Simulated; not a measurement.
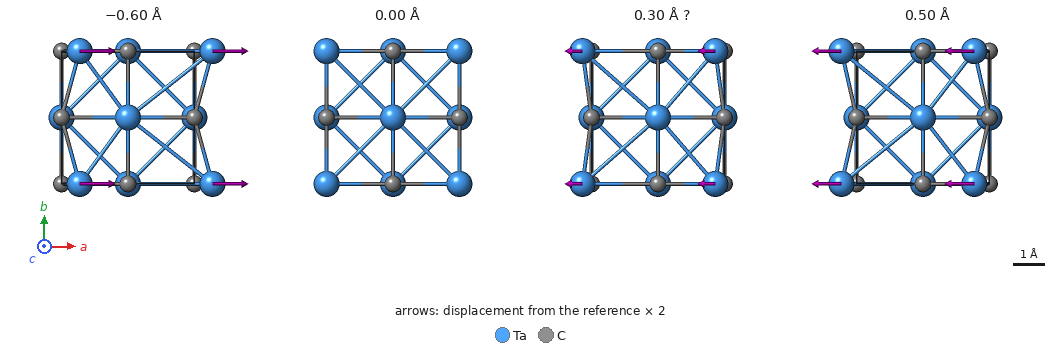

A scan of a crystal of Ta₄C₃ (Pm-3m): a Ta atom (one in each cell of 7 atoms) is moved towards the nearest copy of atom 5 (C) at 2.201 Å, all else fixed. Style: ball-and-stick. Shown: the cell of the calculation, along the c axis. Purple arrows: displacements from the reference.

Method: DFT PBEsol, scalar-relativistic, plane waves, PAW. Settings: plane-wave cutoff 420 eV; k-point mesh 10 × 10 × 10; occupations gaussian; smearing width 0.15 eV; no spin polarisation. Energies (free energies at the smearing named) are counted from the relaxed crystal.

```
displacement (Å)  energy change (eV/cell)
           −0.60                     5.38
           −0.20                     0.37
            0.00                     0.00
            0.10                     0.09
            0.30                        ?
            0.40                     1.82
            0.50                     3.24
```

Q: One row is withheld. What is its energy?

A: A straight line between the two neighbours gives 1.24 eV/cell. A cubic through the four nearest rows (0.00, 0.10, 0.40, 0.50) gives, with Lagrange weights, (−0.2000)(0.00) + (0.5000)(0.09) + (1.0000)(1.82) + (−0.3000)(3.24) = 0.89 eV/cell. The calculation gives 0.91 eV/cell, so the cubic is 0.02 eV/cell too low and the straight line 0.33 eV/cell too high, as the curve bends upwards here.

The whole profile:

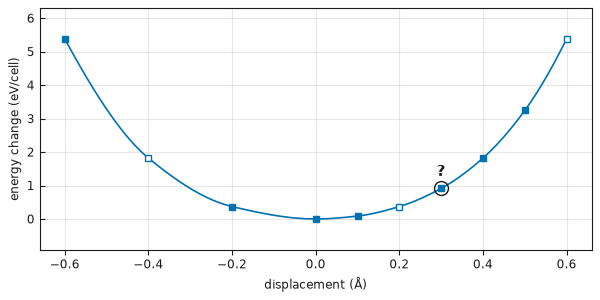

Timing: 7 of the runs behind this (PBEsol single point; inputs of 7 atoms) took 7 to 27 s of wall time each (median 25 s), on 2 threads of Intel Xeon Platinum 8259CL (Skylake/Cascade Lake). Launch command: `dft run input.yaml --threads 2 --pin off --max-ram 5120MiB --backend cpu --events-out ev --progress --plain --runs-dir out`. The hosts were shared, and the program was a development build.
